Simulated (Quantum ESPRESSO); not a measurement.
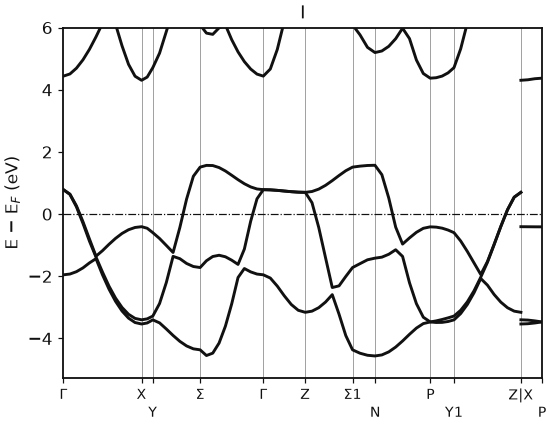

Band structure of I, space group I4/mmm (No. 139), 1 atom in the primitive cell, volume scaled by a factor 1.08 (a = 3.319 Å, c = 8.751 Å (tetragonal axes)). Level of theory: SOGGA, SG15 PBE 1.2, no spin polarisation, no spin-orbit coupling, 8×8×8 k mesh, 1020 eV cutoff, Fermi-Dirac smearing of 0.05 eV; code Quantum ESPRESSO 7.5. Energies are counted from the Fermi level.

A metal: 2 bands cross the Fermi level along this path. Bands cross the Fermi level on Γ–X, Y–Σ, Σ–Γ, Z–Σ1, N–P and Y1–Z, and not on X–Y, Γ–Z, Σ1–N, P–Y1 and X–P. At P the nearest levels lie 0.41 eV below and 4.37 eV above the Fermi level.

The k mesh is coarse. The potentials were made for another functional. SOGGA exchange is joined with the correlation of PBE here. An odd number of electrons without spin polarisation forces a metal. Spin-orbit coupling is left out, which matters for I. Bands are joined in order of energy, so crossings between the computed points show as kinks or gaps. In reduced coordinates of the cell that was run, X is (−0.5, 0.5, 0), Y is (−0.5, 0.5, −0.072), Σ is (−0.286, 0.286, −0.286), Z is (0.5, 0.5, −0.5), Σ1 is (0.286, 0.714, −0.714), N is (0, 0.5, −0.5), P is (−0.25, 0.75, −0.25) and Y1 is (0.072, 0.928, −0.5).

The Quantum ESPRESSO run behind this took 13 min (wall time) on one thread of Arm Neoverse V2. The host was shared with other jobs, which can slow a run.
